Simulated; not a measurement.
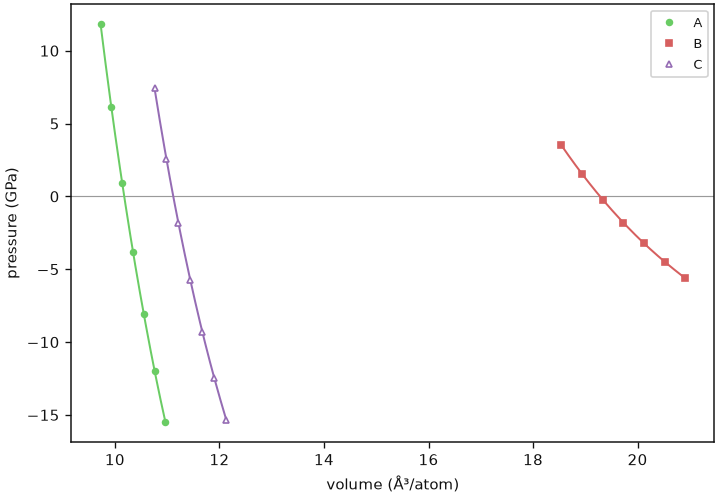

The plot gives the computed pressure against volume, with one curve for each compound, for GaN, SiC and ZnS (all in space group F-43m (No. 216)). The labels are replaced by letters.

How it was computed, with an electronic-structure code: plane-wave DFT, no spin polarisation; energies at scaled volumes of the given cell, shape and fractions fixed, counted from the fit's minimum, third-order Birch-Murnaghan fit. Level: PBEsol0.

k mesh 5×5×5; occupations Fermi–Dirac; smearing width 0.05 eV; potentials built-in PAW; wave cutoff 420 eV; density cutoff 1680 eV.

Q: Which letter stands for which compound?

A: A: SiC; B: ZnS; C: GaN.

Note: coarse k mesh (SiC, GaN).

Cost: 3 timed runs behind this (PBEsol0 equation of state) took 50 s to 1.9 min of wall time each, on 2 threads of Intel Xeon Platinum 8375C (Ice Lake) or Intel Xeon Platinum 8488C (Sapphire Rapids). Shared hosts; development build.
